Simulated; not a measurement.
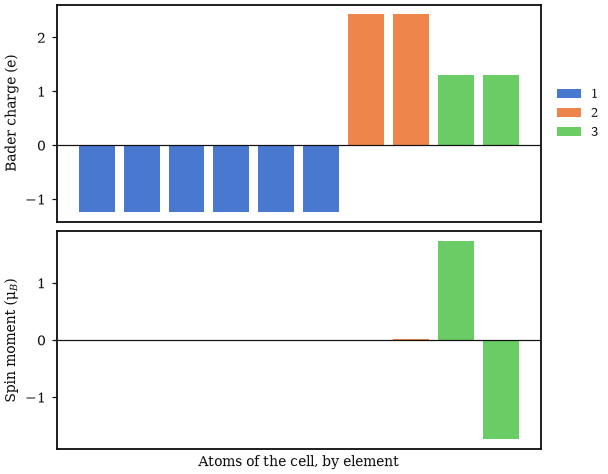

Bader charges of the atoms (positive: electrons lost), with their spin moments below.

The material is TiNiO₃, space group R-3, 10 atoms in the cell, a database entry, rescaled.

Method: DFT with PBE, PAW plane waves, Ueff = 5.14 eV on Ni d; Ueff = 6.97 eV on Ti d, spin-polarised, 4×4×4 k mesh, 420 eV cutoff.

Which number is which element?

Answer. 1 is O; 2 is Ti; 3 is Ni. The Bader charges are Ti +2.43 e, Ni +1.30 e and O −1.24 e.

The atoms aren't at rest in this cell (largest force 0.8 eV/Å), so the relaxed material can differ. The cell is at 10 GPa in this functional.

Time and hardware: the run behind this (10 atoms in its input) took 98 s of wall time on 2 threads (processor not recorded). The program was a development build.
